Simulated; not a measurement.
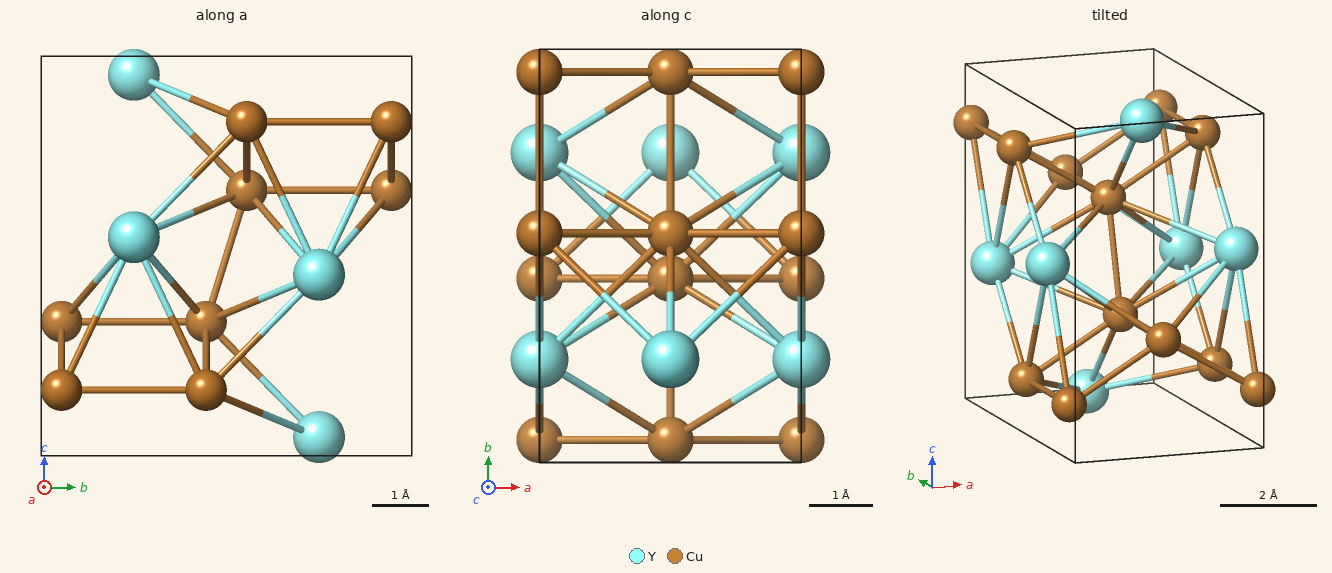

A ball-and-stick rendering, viewed along the a axis, along the c axis and slightly off an axis. The lines enclose the conventional unit cell; boundary atoms appear with their images.

The lattice constants are a = 4.202 Å, b = 6.631 Å, c = 7.156 Å, α = 90.00°, β = 90.00°, γ = 90.00°.

Counted as bonded: Cu–Cu up to 2.72 Å, Cu–Y up to 3.24 Å (cut-off distances).

### What composition does the cell have?

YCu$_{2}$. The cell holds 4 Y, 8 Cu, counting shared atoms by their share.

### What are the crystal system and the lattice centring?

Body-centred orthorhombic.

### Which space group does it belong to?

Imma (No. 74), with Y on 4e and Cu on 8h.

### Is the bonded network molecular, chain-like, layered or three-dimensional?

The bonds build a three-dimensional framework.

The model was built from a structure based on an entry of the Crystallography Open Database. It was relaxed at fixed volume with DFT PBEsol, scalar-relativistic, plane waves, PAW.

The PBEsol fixed-volume relaxation behind this (6 atoms in its input) took 5.3 min (wall time) on one thread of Arm Neoverse V1, with a peak memory of 0.87 GiB. The host was shared, and the program was a development build.
